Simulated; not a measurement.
# Sn$_{7}$BiO$_{16}$ (cell with a defect): what the fields show

```cif
data_structure
_symmetry_space_group_name_H-M 'P 1'
_symmetry_Int_Tables_number 1
_cell_length_a 6.7436
_cell_length_b 6.7436
_cell_length_c 8.0010
_cell_angle_alpha 114.924
_cell_angle_beta 114.924
_cell_angle_gamma 90.000
_cell_volume 292.17
loop_
_atom_site_label
_atom_site_type_symbol
_atom_site_fract_x
_atom_site_fract_y
_atom_site_fract_z
_atom_site_occupancy
Bi1 Bi 0.62500 0.12500 0.25000 1
Sn1 Sn 0.87888 0.37888 0.75775 1
Sn2 Sn 0.12500 0.62500 0.25000 1
Sn3 Sn 0.37112 0.87112 0.74225 1
Sn4 Sn 0.99768 0.99768 0.99535 1
Sn5 Sn 0.25232 0.25232 0.50465 1
Sn6 Sn 0.49907 0.49907 0.99814 1
Sn7 Sn 0.75093 0.75093 0.50186 1
O1 O 0.94052 0.12500 0.25000 1
O2 O 0.17954 0.37473 0.74945 1
O3 O 0.43242 0.62500 0.25000 1
O4 O 0.68009 0.87527 0.75055 1
O5 O 0.30948 0.12500 0.25000 1
O6 O 0.56991 0.37473 0.74945 1
O7 O 0.81758 0.62500 0.25000 1
O8 O 0.07046 0.87527 0.75055 1
O9 O 0.49189 0.19124 0.98377 1
O10 O 0.75811 0.45747 0.51623 1
O11 O 0.00160 0.69602 0.00320 1
O12 O 0.24840 0.94282 0.49680 1
O13 O 0.49189 0.79253 0.98377 1
O14 O 0.75811 0.05876 0.51623 1
O15 O 0.00160 0.30718 0.00320 1
O16 O 0.24840 0.55398 0.49680 1
```

The program warned that a starting moment wasn't kept; spin-polarised, but the moments vanished.

Level of theory: DFT PBEsol, scalar-relativistic, plane waves, PAW.

Core electrons are frozen (PAW), and the valence fields are smoothed inside the atomic spheres.

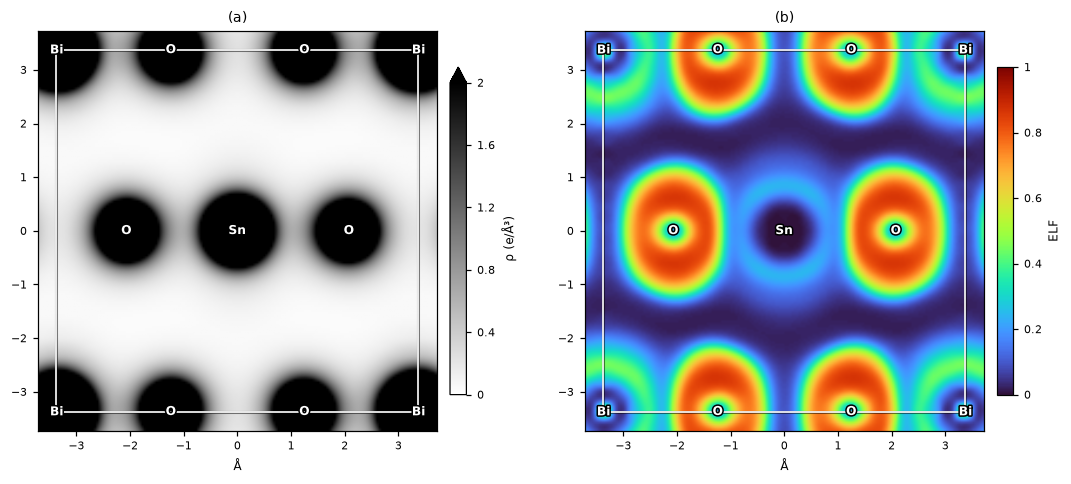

Figure 1. (a) valence electron density; (b) electron localisation function on the (001) plane of the calculation cell.

### Describe what can be read from this map.

The plane passes through Bi, Sn and O nuclei.
Bi–O (2.13 Å): the density is about 0.69 e/Å³ at the midpoint; the ELF peaks at about 0.80 in the valence shell of O, 0.6 Å from its nucleus, and drops to about 0.25 between the two atoms: no localised pair shows between them.
Sn–O (2.07 Å): the density is about 0.65 e/Å³ at the midpoint; the ELF peaks at about 0.85 in the valence shell of O, 0.6 Å from its nucleus, and is about 0.25 at the midpoint: no shared electron pair shows on this line.
Between the atoms the lowest density in this plane is 0.03 e/Å³.
The ELF also peaks beside O, away from the bonds: lone-pair regions.

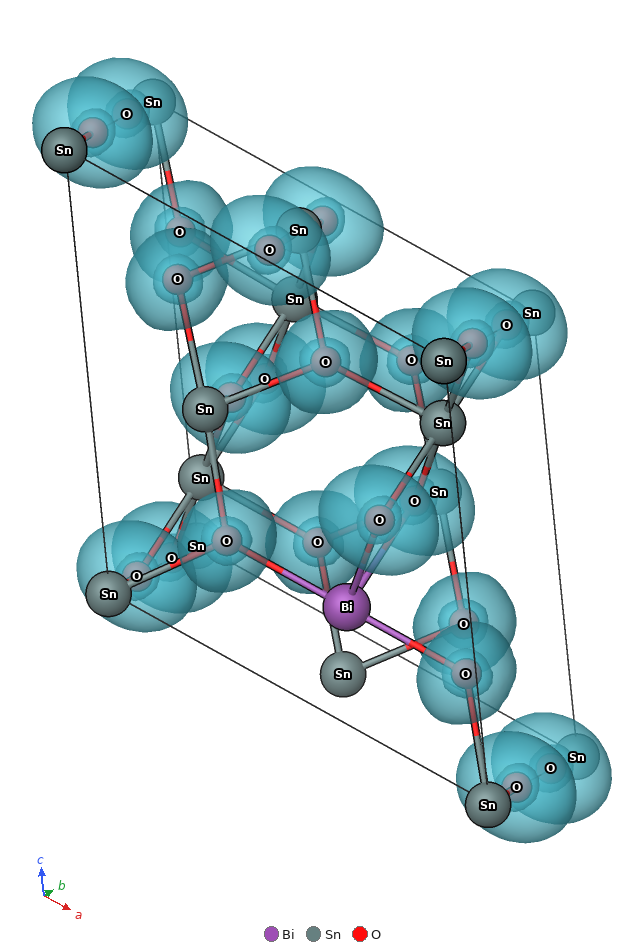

Figure 2. Isosurface of the electron localisation function at 0.7 (cyan), seen slightly off an axis. Only the valence region is drawn (cores and ρ < 0.01 e/Å³ removed). Sticks mark near contacts.

### Identify the bonds, lone pairs and shells in this picture.

The surface consists of 16 regions wrapped around O (the valence shell of each), counted in one cell of 24 atoms. Regions shared between cells count once.


Sn–O (2.03 Å): the ELF peaks at about 0.80 in the valence shell of O, 0.6 Å from its nucleus, and is about 0.25 at the midpoint; no localised pair shows between them.

### Metal or insulator at this level of theory?

It has no gap at the Fermi level at this level of theory.

Time and hardware: the PBEsol relaxation behind this (24 atoms in its input) took 55 s on 8 threads of Arm Neoverse V1, with a peak memory of 1.8 GiB. The command was `dft run input.yaml --threads 8 --pin off --max-ram 16384MiB --backend cpu --events-out ev --progress --plain --runs-dir out`. The host was shared, and the program was a development build.
